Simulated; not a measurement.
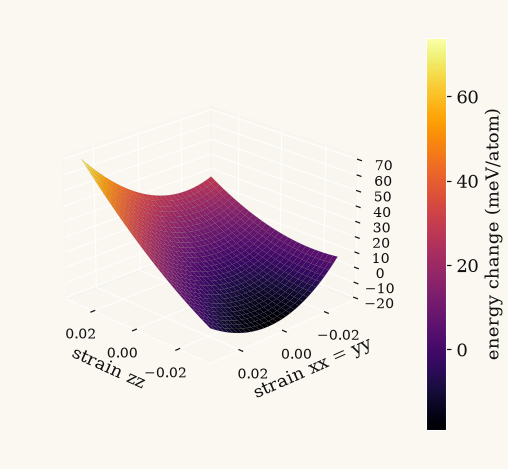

Plotted: map of the energy change over strain zz and strain xx = yy.

How it was computed, with an electronic-structure code: biaxial strain in the xy plane and strain along z of a crystal, fractional coordinates fixed, by plane-wave density functional theory with PAW datasets, free energies less that of the undisturbed cell, pressure positive in compression. Level: r2SCAN, no spin polarisation.

For which of these solids was it computed?
A. SbAs, R-3m (No. 166), 25.3 Å³/atom
B. NaI, Fm-3m (No. 225), 33.9 Å³/atom
C. Sr, P6_3/mmc (No. 194), 56.7 Å³/atom

Answer. A, SbAs: energy change from −19.08 meV/atom to 73.76 meV/atom. The others give: Sr, energy change from −0.03 meV/atom to 21.58 meV/atom; NaI, energy change from 0.00 meV/atom to 14.63 meV/atom.

For NaI, limits of the calculation: reference crystal is not relaxed.

For SbAs, limits of the calculation: reference crystal is not relaxed.

For Sr, limits of the calculation: reference crystal is not relaxed.

Timing: 73 of the runs behind this (r2SCAN single point; inputs of 2 atoms) needed 3.1 to 33 s of wall time each (median 18 s), on one thread of Arm Neoverse V1 or Arm Neoverse V2. The hosts were shared, so the times are rough. The program was a development build.
